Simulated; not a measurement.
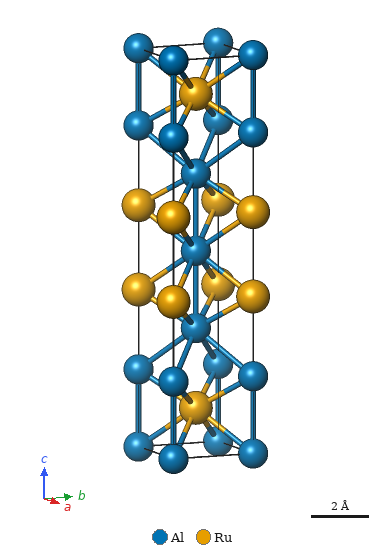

Structure drawing (ball-and-stick), viewed slightly off an axis. One conventional unit cell is outlined, and atoms on its boundary appear in each equivalent place. Cell: a = 3.077 Å, b = 3.077 Å, c = 14.274 Å, α = 90.00°, β = 90.00°, γ = 90.00°.

Caption:

The structure is one of Al3Ru2. Its lattice is body-centred tetragonal, its space group I4/mmm (No. 139). Atoms per cell: 10 (6 Al, 4 Ru). The coordination, counted out to bonding distance, is Al 9 to 10 (mean 9.3) and Ru 8. Some metal-metal contacts may not be counted.

Origin of the cell: a structure listed in the Materials Project. Earlier steps of the study, as a rule a relaxation of our own, may have changed the cell and positions, so they can lie some per cent off the listed ones. The program was used for an electronic-structure calculation on it.

Timing: a run of the r2SCAN single point behind this (10 atoms in its input) took 59 s (wall time) on one thread of Intel Xeon Platinum 8375C (Ice Lake), with a peak memory of 0.96 GiB. The host was shared, so the time is rough. The program was a development build.
